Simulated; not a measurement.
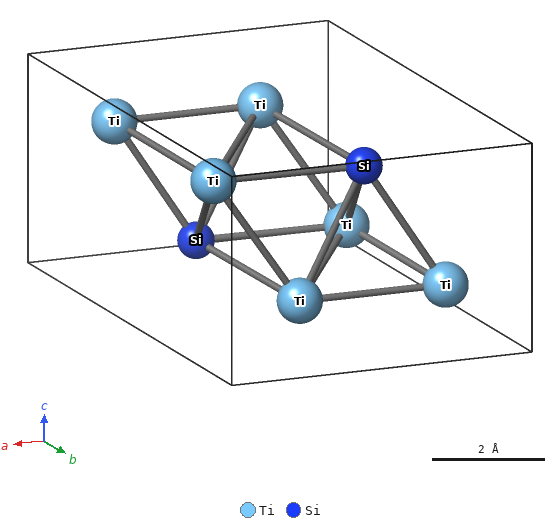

Normal modes of crystalline Ti3Si, space group P6₃/mmc (No. 194), at the zone centre. A ball-and-stick model of the cell of the calculation, seen from a free direction.

These are results of DFT LDA, scalar-relativistic, plane waves, PAW, not measurements. Settings: plane-wave cutoff 420 eV; k-point mesh 6 × 6 × 8; occupations fermi dirac; smearing width 0.15 eV; no spin polarisation.

The frequencies depend somewhat on the k-mesh and the smearing.

Question: List the optical modes.

Answer: The calculation's cell holds 8 atoms, so there are 21 optical modes, in 13 levels when close ones are counted together. No level is unstable.

| level | symmetry | frequency (cm⁻¹) | activity |
| --- | --- | --- | --- |
| 1 | E₂g | 77 | Raman-active |
| 2 | E₁g | 136 | Raman-active |
| 3 | A₂g | 155 | silent |
| 4 | E₂g | 191 | Raman-active |
| 5 | B₁g | 203 | silent |
| 6 | E₂u | 251 | silent |
| 7 | E₁u | 264 | infrared-active |
| 8 | two close modes | 281 | not assigned |
| 9 | A₁g | 288 | Raman-active |
| 10 | A₂u | 303 | infrared-active |
| 11 | E₁u | 305 | infrared-active |
| 12 | B₁g | 325 | silent |
| 13 | E₂g | 329 | Raman-active |

In this calculation the crystal has no gap, so free carriers would screen its infrared response.

The displacement patterns (one member of each degenerate set), 6 of the levels:

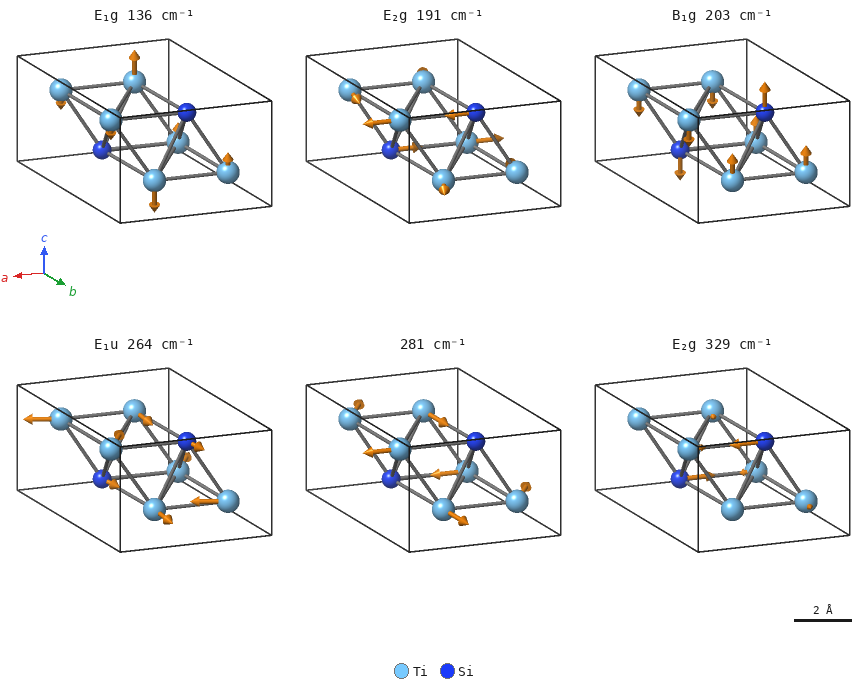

A run of the LDA phonon calculation behind this needed 3.3 min on 2 threads of Arm Neoverse V1, with a peak memory of 2.2 GiB. Command: `dft run input.yaml --threads 2 --pin off --max-ram 6144MiB --backend cpu --events-out ev --progress --plain --runs-dir out`. The host was shared, so the time is rough. The program was a development build.
